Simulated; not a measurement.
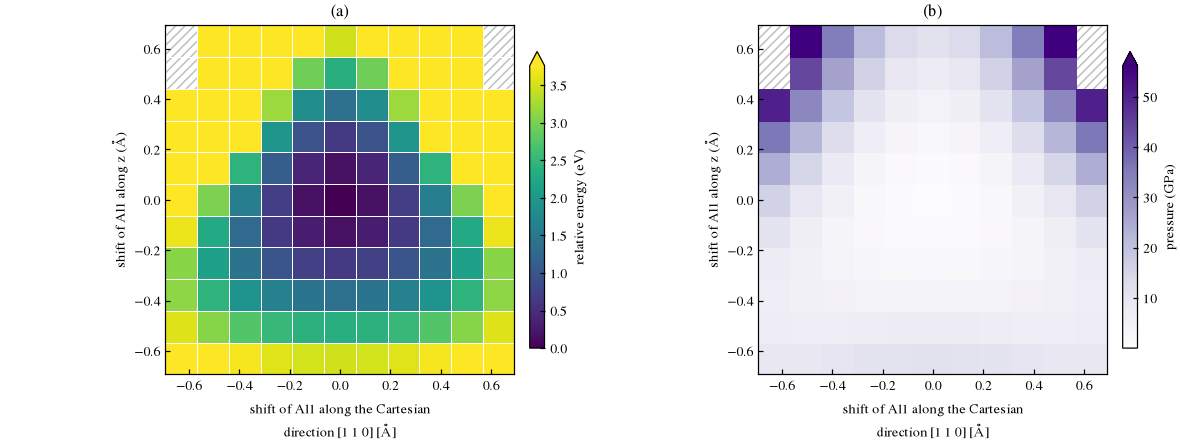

AlN (F-43m, No. 216; 8 atoms in the cell). 
- One atom moved over a plane, all else fixed (x, y and z along the cube axes).
- The first coordinate is: shift of Al1 along the Cartesian direction [1 1 0]; the second: shift of Al1 along z.
- Nothing is relaxed (all other atoms fixed).
- The scan uses an 11 × 11 grid; 59 points were computed and 58 follow by symmetry. At 4 points there is no value (left out of the scan, as a rule where atoms come close).
- Points are written as (first, second).
- Energies: eV per cell, counted from the lowest grid point.
- The band gap closes in part of the range.
- Computed with DFT PBEsol, scalar-relativistic, plane waves, PAW. Settings: cutoff 420 eV, k-mesh 6×6×6, gaussian smearing 0.05 eV, no spin polarisation.

Panel (a) is the energy; panel (b) is the computed pressure, in GPa.

In the figure: one coloured cell a grid point, one colour for all values above the top of the scale, hatched blanks where no value was computed.

**How does the pressure vary over the map, and what is it at the lowest grid point?**

Leaving out the highest fifth of the energies, it runs from 0.0 GPa at (0.000 Å, 0.000 Å) to 15.8 GPa at (−0.252 Å, 0.504 Å). At the lowest grid point, (0.000 Å, 0.000 Å), it is 0.0 GPa.

| second ↓, first → | −0.630 | −0.504 | −0.378 | −0.252 | −0.126 | 0.000 | 0.126 | 0.252 | 0.378 | 0.504 | 0.630 |
| --- | --- | --- | --- | --- | --- | --- | --- | --- | --- | --- | --- |
| 0.630 | – | 56.2 | 34.9 | 21.2 | 13.7 | 11.4 | 13.7 | 21.2 | 34.9 | 56.2 | – |
| 0.504 | – | 43.9 | 26.8 | 15.8 | 9.8 | 7.8 | 9.8 | 15.8 | 26.8 | 43.9 | – |
| 0.378 | 50.7 | 32.3 | 19.3 | 10.9 | 6.2 | 4.7 | 6.2 | 10.9 | 19.3 | 32.3 | 50.7 |
| 0.252 | 35.9 | 22.5 | 13.1 | 6.9 | 3.3 | 2.2 | 3.3 | 6.9 | 13.1 | 22.5 | 35.9 |
| 0.126 | 24.2 | 15.0 | 8.4 | 3.9 | 1.4 | 0.6 | 1.4 | 3.9 | 8.4 | 15.0 | 24.2 |
| 0.000 | 16.0 | 9.8 | 5.3 | 2.3 | 0.6 | 0.0 | 0.6 | 2.3 | 5.3 | 9.8 | 16.0 |
| −0.126 | 10.6 | 6.7 | 3.9 | 2.0 | 0.9 | 0.6 | 0.9 | 2.0 | 3.9 | 6.7 | 10.6 |
| −0.252 | 7.8 | 5.4 | 3.8 | 2.9 | 2.3 | 2.2 | 2.3 | 2.9 | 3.8 | 5.4 | 7.8 |
| −0.378 | 6.9 | 5.7 | 5.1 | 4.8 | 4.7 | 4.7 | 4.7 | 4.8 | 5.1 | 5.7 | 6.9 |
| −0.504 | 7.5 | 7.2 | 7.2 | 7.5 | 7.7 | 7.8 | 7.7 | 7.5 | 7.2 | 7.2 | 7.5 |
| −0.630 | 9.1 | 9.4 | 10.0 | 10.7 | 11.2 | 11.4 | 11.2 | 10.7 | 10.0 | 9.4 | 9.1 |

PAW datasets: the set soft_1.

Run time: the run behind this (8 atoms in its input) took 13 min of wall time on 2 threads of Intel Xeon at 2.5 GHz (Skylake/Cascade Lake). The command was `dft run input.yaml --threads 2 --pin off --max-ram 4096MiB --backend cpu --events-out ev --progress --plain --runs-dir out`. The host was shared, and the program was a development build.
